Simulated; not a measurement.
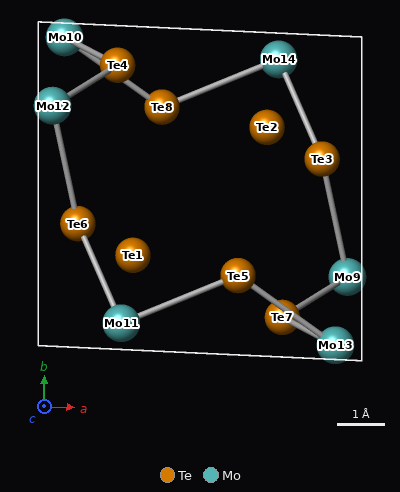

*The input geometry (ball-and-stick view of the cell of the calculation, along the c axis; atoms are numbered from 1 in the order of the input). An atom can appear more than once, as a periodic image.*

# Geometry relaxation of Mo$_{3}$Te$_{4}$ (part 1 of 2)

The run: geometry relaxation of Mo$_{3}$Te$_{4}$ (R-3, 14 atoms in the cell). Method and program: DFT r2SCAN, scalar-relativistic, plane waves, PAW.

The structure derives from an entry of the Crystallography Open Database. The run did not end well. It belongs to a series of runs on one base structure; here: volume × 0.91, shape and atoms relaxed. Figures and captions count atoms from 1; the log counts them from 0 in places.

## The input
```yaml
crystal:
  lattice:
    - [5.0326872586, 2.9056233435, 3.8367536575]
    - [-5.0326872586, 2.9056233435, 3.8367536575]
    - [0.0, -5.811246687, 3.8367536574]
  atoms:
    - { symbol: Te, position: [0.2927013587, 0.2927013587, 0.2927013587] }
    - { symbol: Te, position: [0.7072986413, 0.7072986413, 0.7072986413] }
    - { symbol: Te, position: [0.8776284697, 0.6175026734, 0.2452589323] }
    - { symbol: Te, position: [0.2452589323, 0.8776284697, 0.6175026734] }
    - { symbol: Te, position: [0.6175026734, 0.2452589323, 0.8776284697] }
    - { symbol: Te, position: [0.1223715303, 0.3824973266, 0.7547410677] }
    - { symbol: Te, position: [0.7547410677, 0.1223715303, 0.3824973266] }
    - { symbol: Te, position: [0.3824973266, 0.7547410677, 0.1223715303] }
    - { symbol: Mo, position: [0.9558759527, 0.2566971246, 0.0811743505] }
    - { symbol: Mo, position: [0.0811743505, 0.9558759527, 0.2566971246] }
    - { symbol: Mo, position: [0.2566971246, 0.0811743505, 0.9558759527] }
    - { symbol: Mo, position: [0.0441240473, 0.7433028754, 0.9188256495] }
    - { symbol: Mo, position: [0.9188256495, 0.0441240473, 0.7433028754] }
    - { symbol: Mo, position: [0.7433028754, 0.9188256495, 0.0441240473] }
basis:
  ecutwfc: 500
kpoints:
  mp_grid: { grid: [6, 6, 6] }
hamiltonian:
  xc: r2scan
scf:
  occupations: { method: gaussian, width: 0.1 }
output:
  forces: true
  stress: true
  eigenvalues: true
relax:
  adjacent_minimum: "off"
  f_tol: 0.01
  max_steps: 30
  cell: { stress_tol: 0.1, fix: [volume] }
```

Machine: 4 threads of Oxide Virtual Turin-like (Zen 5), 32 GiB of memory available, shared host.

Run as:
```bash
dft run input.yaml --threads 4 --pin off --max-ram 10240MiB --backend cpu --events-out ev --progress --plain --runs-dir out
```

## Output
```
Engine: dft, x86_64-unknown-linux-gnu
Pseudopotentials: kind: paw
Pseudopotential: Te, paw, valence charge 16, recommended cutoff 500 eV (meta_gga), Te.paw
Pseudopotential: Mo, paw, valence charge 14, recommended cutoff 500 eV (meta_gga), Mo.paw
Functional definition: r2SCAN
  parameter k0 = 0.174
  parameter k1 = 0.065
  parameter a1 = 4.9479
  exchange = r2scan_x(k0 = k0, k1 = k1, a1 = a1)
  correlation = r2scan_c
Crystal: 14 atoms, lattice volume = 336.631 Å³
Basis set: ecut = 500 eV, 8545 PW (Γ), exchange–correlation on 216×216×216 points (64 copies of the dense FFT grid, shifted against one another)
Bands: 128, of which v1, the nominal top of the filled ones, is band 106 counted from 1 (105 counted from 0)
Symmetry: 6 space group operations
Space group: R-3 (ITA 148), of the structure as read, at distance tolerance 7.0e-5 Å
k-points: 40 of 216
Non-local potential: Te, projectors of the file, l = 0: 2, l = 1: 2, l = 2: 2, l = 3: 2
Non-local potential: Mo, projectors of the file, l = 0: 3, l = 1: 2, l = 2: 2, l = 3: 1
PAW form: soft (Blöchl's): semilocal exchange-correlation on the pseudo side does not see the compensation charge
PAW frozen core: Te, regenerated for the run's functional (the file was generated under x = pbe(κ = 0.804, μ = 0.2195149727645171), c = pbe(β = 0.06672455060314922))
PAW frozen core: Mo, regenerated for the run's functional (the file was generated under x = pbe(κ = 0.804, μ = 0.2195149727645171), c = pbe(β = 0.06672455060314922))
PAW one-centre angular grid: Te, 590 points (default); XC on 160 Gauss nodes
PAW one-centre angular grid: Mo, 590 points (default); XC on 160 Gauss nodes
Initial density: superposition of atomic densities (neutral atoms: chi_scale 0, normalization atom), corrected by the library's trained network
Initial wavefunctions: pseudopotential atomic-orbital guess
Functional: x = r2scan, c = r2scan; τ floored in thin density (d = 2e-4 eV/Å³)
SCF iter   1: F=—  HF=-85767.762547 eV  |F-HF|=—  |Δ(HF+E_count)|=         —  Δρ=8.25e-3  dr2=2.35e-1  dr2_τ=1.51e-1  ethr=1.77e-3  ⟨swp⟩=6.0  Hψ=18689  notcnv=0  defer=1
preconditioner: auto → LDOS  [metal: Δε(μ)=0.031 eV  Ē_g=7.420 eV  σ=0.100 eV  W_gap=0.17  n_scr=86 (ndim 8)  ℏωp=18.5 eV  f_vac=0.039  D(μ)=5.67/eV (n_scr^D=26)  β→1.0]
SCF iter   2: F=—  HF=-85767.926505 eV  |F-HF|=—  |Δ(HF+E_count)|=   1.64e-1  Δρ=4.21e-3  dr2=7.69e-2  dr2_τ=1.91e-2  ethr=1.11e-4  ⟨swp⟩=2.0  Hψ=10340  notcnv=0  defer=553
SCF iter   3: F=—  HF=-85767.907905 eV  |F-HF|=—  |Δ(HF+E_count)|=   1.86e-2  Δρ=1.25e-3  dr2=8.32e-3  dr2_τ=5.23e-4  ethr=3.63e-5  ⟨swp⟩=2.0  Hψ=9094  notcnv=0  defer=553
SCF iter   4: F=—  HF=-85767.906458 eV  |F-HF|=—  |Δ(HF+E_count)|=   1.45e-3  Δρ=3.94e-4  dr2=9.43e-4  dr2_τ=7.33e-5  ethr=3.92e-6  ⟨swp⟩=2.0  Hψ=6975  notcnv=0  defer=553
SCF iter   5: F=—  HF=-85767.906562 eV  |F-HF|=—  |Δ(HF+E_count)|=   1.04e-4  Δρ=7.60e-5  dr2=1.50e-5  dr2_τ=1.51e-6  ethr=4.45e-7  ⟨swp⟩=2.0  Hψ=5936  notcnv=0  defer=553
SCF iter   6: F=—  HF=-85767.906961 eV  |F-HF|=—  |Δ(HF+E_count)|=   3.99e-4  Δρ=3.00e-5  dr2=3.56e-6  dr2_τ=1.77e-7  ethr=7.07e-9  ⟨swp⟩=2.0  Hψ=8942  notcnv=0  defer=553
SCF iter   7: F=—  HF=-85767.906961 eV  |F-HF|=—  |Δ(HF+E_count)|=   2.45e-7  Δρ=7.67e-6  dr2=1.61e-7  dr2_τ=1.50e-8  ethr=1.68e-9  ⟨swp⟩=2.0  Hψ=8578  notcnv=0  defer=553
SCF iter   8: F=-85767.906961 eV  HF=-85767.906961 eV  |F-HF|=9.60e-10  |Δ(HF+E_count)|=   1.02e-7  Δρ=2.05e-6  dr2=1.28e-8  dr2_τ=1.21e-9  ethr=4.72e-11  ⟨swp⟩=11.4  Hψ=21878  notcnv=0
SCF 1 converged in 8 iterations: F = -85767.906961 eV  dr2 = 1.28e-8
  greatest PAW one-centre occupation: 0.997 electrons in one spin orbital (limit 2), on the Te atom at site 7 (counted from 0), in its partial waves of l = 2
relax step   1: F+E_penalty+E_count = -85767.90696142 eV  Δ(F+E_penalty+E_count) = +0.000e0 eV  max|allowed force component| = 5.099e-1 eV/Å  Δτ_max = 0.0000 Å  P = +6.902 GPa  Ω = 336.631 Å³  fix = [volume]  reactions: volume +6.902 GPa  (8 SCF iters, dr2 threshold 1.00e-7 eV, accepted)
Initial density: handed on by an earlier stage of this run
Initial wavefunctions: those handed on with the density
iter 1 solved again at ethr=2.36e-4 eV; its pass at ethr=3.10e-3 eV (dr2=4.99e-1 eV) is discarded
SCF iter   1: F=—  HF=-85765.949455 eV  |F-HF|=—  |Δ(HF+E_count)|=         —  Δρ=8.70e-3  dr2=4.70e-1  dr2_τ=3.13e0  ethr=2.36e-4  ⟨swp⟩=2.1  Hψ=20462  notcnv=0
preconditioner: auto → LDOS  [metal: Δε(μ)=0.025 eV  Ē_g=7.114 eV  σ=0.100 eV  W_gap=0.14  n_scr=86 (ndim 8)  ℏωp=18.5 eV  f_vac=0.016  D(μ)=7.05/eV (n_scr^D=32)  β→1.0]
SCF iter   2: F=—  HF=-85767.632640 eV  |F-HF|=—  |Δ(HF+E_count)|=    1.68e0  Δρ=4.47e-3  dr2=1.22e-1  dr2_τ=1.19e-2  ethr=2.22e-4  ⟨swp⟩=3.1  Hψ=10646  notcnv=0
SCF iter   3: F=—  HF=-85767.616162 eV  |F-HF|=—  |Δ(HF+E_count)|=   1.65e-2  Δρ=1.70e-3  dr2=2.27e-2  dr2_τ=8.49e-4  ethr=5.76e-5  ⟨swp⟩=3.0  Hψ=9959  notcnv=0  defer=7
SCF iter   4: F=—  HF=-85767.613878 eV  |F-HF|=—  |Δ(HF+E_count)|=   2.28e-3  Δρ=5.13e-4  dr2=1.08e-3  dr2_τ=1.69e-4  ethr=1.07e-5  ⟨swp⟩=2.0  Hψ=7001  notcnv=0  defer=7
SCF iter   5: F=—  HF=-85767.614063 eV  |F-HF|=—  |Δ(HF+E_count)|=   1.85e-4  Δρ=1.31e-4  dr2=8.07e-5  dr2_τ=5.78e-6  ethr=5.12e-7  ⟨swp⟩=2.0  Hψ=7372  notcnv=0  defer=7
SCF iter   6: F=—  HF=-85767.614048 eV  |F-HF|=—  |Δ(HF+E_count)|=   1.43e-5  Δρ=4.86e-5  dr2=5.77e-6  dr2_τ=3.11e-7  ethr=3.81e-8  ⟨swp⟩=3.0  Hψ=9756  notcnv=0  defer=7
SCF iter   7: F=-85767.614049 eV  HF=-85767.614050 eV  |F-HF|=5.69e-7  |Δ(HF+E_count)|=   1.83e-6  Δρ=1.68e-5  dr2=1.10e-6  dr2_τ=7.79e-8  ethr=6.60e-10  ⟨swp⟩=8.3  Hψ=21985  notcnv=0
SCF 2 converged in 7 iterations: F = -85767.614049 eV  dr2 = 1.10e-6
  greatest PAW one-centre occupation: 0.997 electrons in one spin orbital (limit 2), on the Te atom at site 1 (counted from 0), in its partial waves of l = 2
relax step   2: F+E_penalty+E_count = -85767.61404947 eV  Δ(F+E_penalty+E_count) = +2.929e-1 eV  max|allowed force component| = 9.892e-1 eV/Å  Δτ_max = 0.1360 Å  P = +0.339 GPa  Ω = 336.631 Å³  energy of the carried Pulay correction = +7.596e-17 eV  fix = [volume]  (7 SCF iters, dr2 threshold 1.40e-6 eV, rejected (line search))
iter 1 solved again at ethr=9.93e-5 eV; its pass at ethr=3.10e-3 eV (dr2=2.10e-1 eV) is discarded
SCF iter   1: F=—  HF=-85767.154874 eV  |F-HF|=—  |Δ(HF+E_count)|=         —  Δρ=6.29e-3  dr2=2.28e-1  dr2_τ=1.41e0  ethr=9.93e-5  ⟨swp⟩=2.4  Hψ=19014  notcnv=0
preconditioner: auto → LDOS  [metal: Δε(μ)=0.031 eV  Ē_g=7.245 eV  σ=0.100 eV  W_gap=0.17  n_scr=86 (ndim 8)  ℏωp=18.5 eV  f_vac=0.036  D(μ)=6.78/eV (n_scr^D=32)  β→1.0]
SCF iter   2: F=—  HF=-85767.995233 eV  |F-HF|=—  |Δ(HF+E_count)|=   8.40e-1  Δρ=3.53e-3  dr2=7.48e-2  dr2_τ=1.11e-2  ethr=9.93e-5  ⟨swp⟩=2.0  Hψ=10241  notcnv=0
SCF iter   3: F=—  HF=-85767.984844 eV  |F-HF|=—  |Δ(HF+E_count)|=   1.04e-2  Δρ=8.97e-4  dr2=3.92e-3  dr2_τ=1.67e-4  ethr=3.53e-5  ⟨swp⟩=3.0  Hψ=9618  notcnv=0
SCF iter   4: F=—  HF=-85767.985018 eV  |F-HF|=—  |Δ(HF+E_count)|=   1.74e-4  Δρ=3.64e-4  dr2=6.34e-4  dr2_τ=5.75e-5  ethr=1.85e-6  ⟨swp⟩=2.0  Hψ=9128  notcnv=0
SCF iter   5: F=—  HF=-85767.984851 eV  |F-HF|=—  |Δ(HF+E_count)|=   1.67e-4  Δρ=7.33e-5  dr2=2.70e-5  dr2_τ=1.83e-6  ethr=2.99e-7  ⟨swp⟩=2.0  Hψ=7929  notcnv=0
SCF iter   6: F=—  HF=-85767.984841 eV  |F-HF|=—  |Δ(HF+E_count)|=   9.89e-6  Δρ=3.04e-5  dr2=1.85e-6  dr2_τ=2.59e-7  ethr=1.27e-8  ⟨swp⟩=3.0  Hψ=9571  notcnv=0
SCF iter   7: F=—  HF=-85767.985242 eV  |F-HF|=—  |Δ(HF+E_count)|=   4.01e-4  Δρ=1.05e-5  dr2=3.61e-7  dr2_τ=3.90e-8  ethr=8.71e-10  ⟨swp⟩=2.0  Hψ=9130  notcnv=0
SCF iter   8: F=—  HF=-85767.985242 eV  |F-HF|=—  |Δ(HF+E_count)|=   1.92e-7  Δρ=2.96e-6  dr2=2.03e-8  dr2_τ=1.74e-9  ethr=1.70e-10  ⟨swp⟩=2.0  Hψ=7769  notcnv=0
SCF iter   9: F=—  HF=-85767.985242 eV  |F-HF|=—  |Δ(HF+E_count)|=   2.53e-8  Δρ=9.25e-7  dr2=2.20e-9  dr2_τ=2.25e-10  ethr=9.59e-12  ⟨swp⟩=2.0  Hψ=9142  notcnv=0
SCF iter  10: F=-85767.985242 eV  HF=-85767.985242 eV  |F-HF|=7.28e-11  |Δ(HF+E_count)|=   2.10e-9  Δρ=2.65e-7  dr2=1.57e-10  dr2_τ=2.00e-11  ethr=1.00e-12  ⟨swp⟩=6.1  Hψ=19433  notcnv=0
SCF 3 converged in 10 iterations: F = -85767.985242 eV  dr2 = 1.57e-10
  greatest PAW one-centre occupation: 0.997 electrons in one spin orbital (limit 2), on the Te atom at site 5 (counted from 0), in its partial waves of l = 2
relax step   3: F+E_penalty+E_count = -85767.98524182 eV  Δ(F+E_penalty+E_count) = -7.828e-2 eV  max|allowed force component| = 3.842e-2 eV/Å  Δτ_max = 0.0444 Å  P = +4.510 GPa  Ω = 336.631 Å³  energy of the carried Pulay correction = +2.532e-17 eV  fix = [volume]  reactions: volume +4.510 GPa  (10 SCF iters, accepted)
iter 1 solved again at ethr=3.37e-7 eV; its pass at ethr=3.10e-3 eV (dr2=7.15e-4 eV) is discarded
SCF iter   1: F=—  HF=-85767.974595 eV  |F-HF|=—  |Δ(HF+E_count)|=         —  Δρ=6.10e-4  dr2=7.39e-4  dr2_τ=2.00e-2  ethr=3.37e-7  ⟨swp⟩=3.0  Hψ=20953  notcnv=0
preconditioner: auto → LDOS  [metal: Δε(μ)=0.007 eV  Ē_g=7.285 eV  σ=0.100 eV  W_gap=0.04  n_scr=86 (ndim 8)  ℏωp=18.5 eV  f_vac=0.035  D(μ)=6.49/eV (n_scr^D=32)  β→1.0]
SCF iter   2: F=—  HF=-85767.985839 eV  |F-HF|=—  |Δ(HF+E_count)|=   1.12e-2  Δρ=3.50e-4  dr2=3.63e-4  dr2_τ=3.67e-5  ethr=3.37e-7  ⟨swp⟩=2.0  Hψ=9393  notcnv=0
SCF iter   3: F=—  HF=-85767.985761 eV  |F-HF|=—  |Δ(HF+E_count)|=   7.78e-5  Δρ=1.10e-4  dr2=3.31e-5  dr2_τ=3.10e-6  ethr=1.71e-7  ⟨swp⟩=2.0  Hψ=7527  notcnv=0
SCF iter   4: F=—  HF=-85767.986158 eV  |F-HF|=—  |Δ(HF+E_count)|=   3.97e-4  Δρ=4.66e-5  dr2=1.50e-5  dr2_τ=9.51e-7  ethr=1.56e-8  ⟨swp⟩=3.0  Hψ=11597  notcnv=0
SCF iter   5: F=—  HF=-85767.986154 eV  |F-HF|=—  |Δ(HF+E_count)|=   3.55e-6  Δρ=1.92e-5  dr2=1.64e-6  dr2_τ=4.90e-8  ethr=7.07e-9  ⟨swp⟩=2.0  Hψ=6532  notcnv=0
SCF iter   6: F=—  HF=-85767.986154 eV  |F-HF|=—  |Δ(HF+E_count)|=   4.51e-7  Δρ=6.02e-6  dr2=1.44e-7  dr2_τ=4.97e-9  ethr=7.73e-10  ⟨swp⟩=3.0  Hψ=9487  notcnv=0
SCF iter   7: F=-85767.986154 eV  HF=-85767.986154 eV  |F-HF|=1.54e-9  |Δ(HF+E_count)|=   1.72e-8  Δρ=2.14e-6  dr2=1.02e-8  dr2_τ=1.02e-9  ethr=4.35e-11  ⟨swp⟩=5.2  Hψ=18200  notcnv=0
SCF 4 converged in 7 iterations: F = -85767.986154 eV  dr2 = 1.02e-8
relax step   4: F+E_penalty+E_count = -85767.98615366 eV  Δ(F+E_penalty+E_count) = -9.118e-4 eV  max|allowed force component| = 1.793e-2 eV/Å  Δτ_max = 0.0059 Å  P = +4.557 GPa  Ω = 336.631 Å³  energy of the carried Pulay correction = +2.532e-17 eV  fix = [volume]  reactions: volume +4.557 GPa  (7 SCF iters, dr2 threshold 9.23e-8 eV, accepted)
iter 1 solved again at ethr=4.67e-8 eV; its pass at ethr=3.10e-3 eV (dr2=9.91e-5 eV) is discarded
SCF iter   1: F=—  HF=-85767.983805 eV  |F-HF|=—  |Δ(HF+E_count)|=         —  Δρ=2.34e-4  dr2=1.11e-4  dr2_τ=3.17e-3  ethr=4.67e-8  ⟨swp⟩=3.0  Hψ=23674  notcnv=0
```

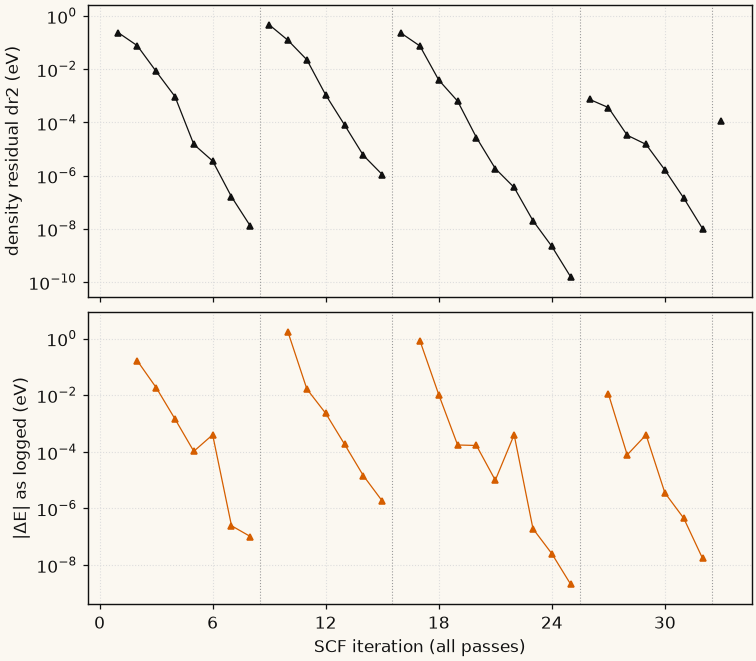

*Convergence of the self-consistent field: density residual dr2 and size of the energy change against the SCF iteration. Dotted lines part the SCF passes that the log prints in full.*

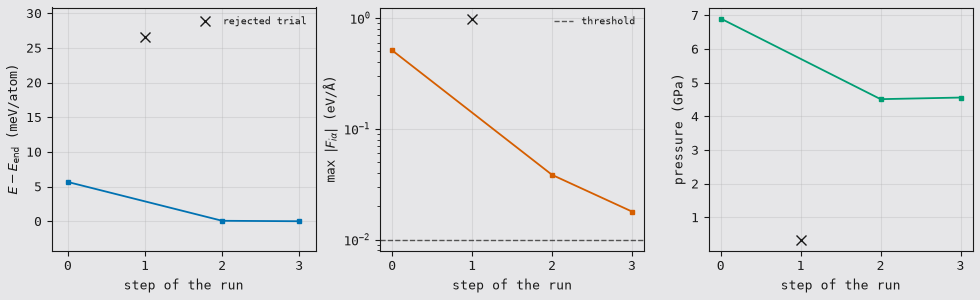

*Progress of the relaxation, step by step (the first geometry is step 0 here and step 1 in the log).*

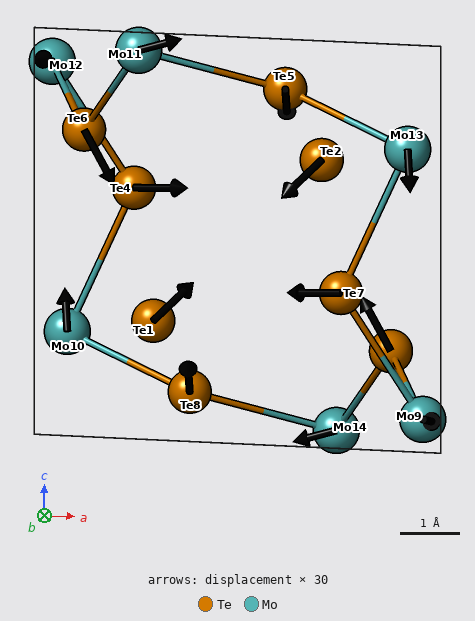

*The starting structure with the displacements as black arrows, magnified 30 times (ball-and-stick view of the cell of the calculation, along the b axis).*

The run was cut off at its time limit before it had confirmed the relaxation, so the last structure need not be the relaxed one. Over 3 geometry steps the energy falls by 5.7 meV per atom. Largest force component: 0.51 eV/Å at the start, 0.018 eV/Å at the end. The pressure goes from 6.90 to 4.56 GPa. The line search rejected the trial step at point 1 (counted from 0) and went back. The largest moves, 0.039 Å, are those of Te1 and Te2. Largest moves by element: Te 0.039 Å, Mo 0.026 Å. The lattice vectors keep their values. Distances before and after: Mo10–Mo12 2.719 → 2.756 Å, Te1–Mo10 2.709 → 2.735 Å, Mo10–Mo11 2.634 → 2.659 Å, Te3–Mo14 2.750 → 2.773 Å. The space group stays R-3 (No. 148). (Atoms are counted from 1 in the order of the input.)

```
preconditioner: auto → LDOS  [metal: Δε(μ)=0.008 eV  Ē_g=7.286 eV  σ=0.100 eV  W_gap=0.05  n_scr=86 (ndim 8)  ℏωp=18.5 eV  f_vac=0.034  D(μ)=6.51/eV (n_scr^D=32)  β→1.0]
Step cancelled. What follows is not a result of the run: it is the report of the last solve that finished, which converged after 7 SCF iterations.
Free energy (F): -85767.986154 eV
Harris-Foulkes:  -85767.986154 eV  (|F-HF|=1.54e-9)
Internal energy: -85767.953759 eV  (E = F + TS)
E sigma→0 (E₀):  -85767.969956 eV
Entropy (-TS):   -0.032395 eV (-2.314 meV/atom)
Fermi energy:    12.754146 eV
```

Cost: the r2SCAN fixed-volume relaxation behind this (14 atoms in its input) was stopped at its time limit after 4.5 min of wall time on 4 threads of virtual AMD Turin (Zen 5). The machine was shared, so the time is rough. The program was a development build.
